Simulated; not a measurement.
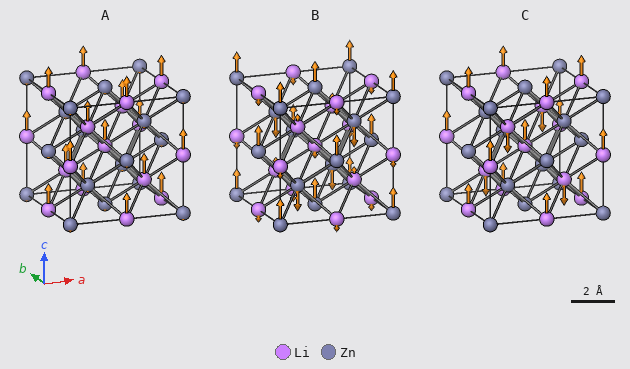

Modes of a crystal of LiZn relaxed at 8 GPa, space group Fd-3m (No. 227), at the zone centre (one member of each degenerate set). Displacements are drawn as orange arrows; their common scale and sign are arbitrary. The picture is a ball-and-stick view of the conventional cell (4 times the calculation's cell), seen slightly off an axis. Lengths and directions refer to the drawn axes.

Computed with an electronic-structure code, DFT LDA, scalar-relativistic, plane waves, PAW.

The frequencies depend somewhat on the k-mesh and the smearing.

Question: Give the symmetry species and the selection rules of each.

Answer: A is T₁u, infrared-active by symmetry (350 cm⁻¹). B is T₂g, Raman-active by symmetry (195 cm⁻¹). C is T₂g, Raman-active by symmetry (489 cm⁻¹). The crystal has a centre of inversion, so no mode is both. In a metal the free carriers screen the infrared response.

Time and hardware: the LDA phonon run behind this took 41 s (wall time) on one thread of Arm Neoverse V2, with a peak memory of 0.79 GiB. The host was shared with other jobs. The program was a development build.
